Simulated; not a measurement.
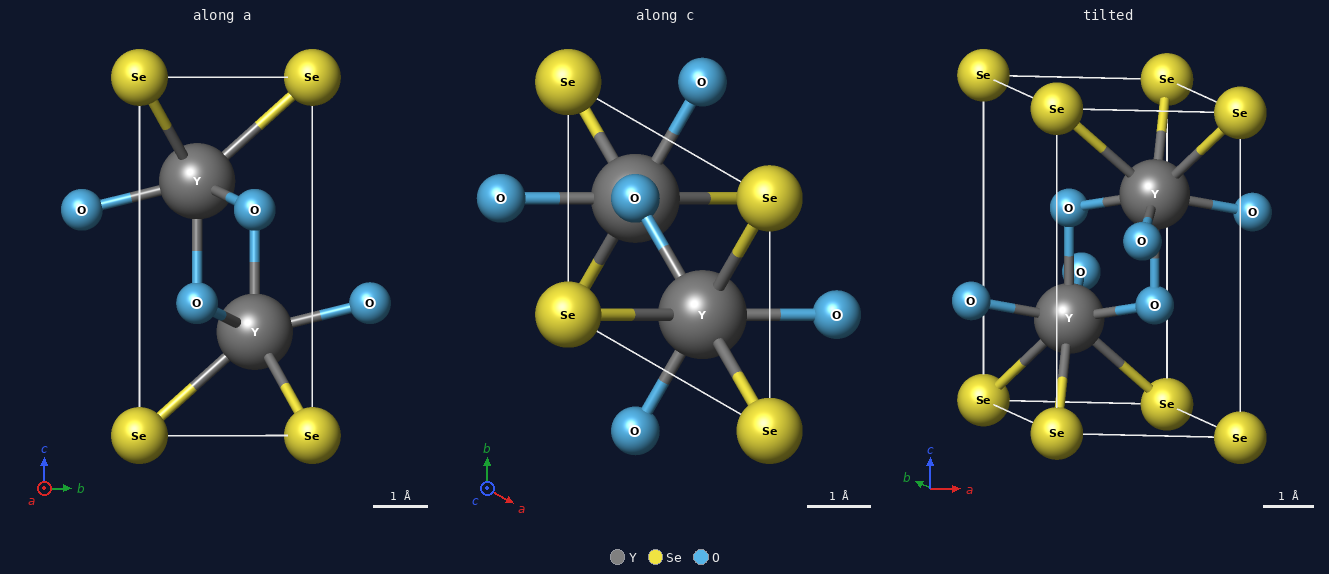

This ball-and-stick model is shown along the a axis, along the c axis and slightly off an axis. Thin lines show the conventional unit cell, with boundary atoms drawn in all their periodic places. Some atoms of the next cells are drawn as well.

Cell constants: a = 3.73 Å, b = 3.73 Å, c = 6.70 Å, α = 90.00°, β = 90.00°, γ = 120.00°.

The composition is Y2SeO2.

Question: Which of the 230 space groups is it?

Answer: P-3m1 (No. 164), with Y on 2d, Se on 1a and O on 2d.

Question: Which textbook structure type do you recognise?

Answer: La₂O₂S type.

Question: Give the coordination environment of Y.

Answer: Each Y has four O and three Se (about 2.2 to 2.3 Å to O, 2.9 Å to Se).

Question: In how many dimensions do the bonds extend?

Answer: The bonds build a three-dimensional framework.

Its origin is a structure listed in the Materials Project, with elements exchanged, so it need not be a known form of the compound. The cell was then strained or its atoms displaced on purpose. It was the input of a calculation with the program.

At this level of theory the cell isn't at rest (compressed, at 6 GPa), so its distances can differ from those at equilibrium, the more so the softer the solid.

Cost: the PBEsol single point behind this (5 atoms in its input) took 5.8 s of wall time on one thread (processor not recorded). The program was a development build.
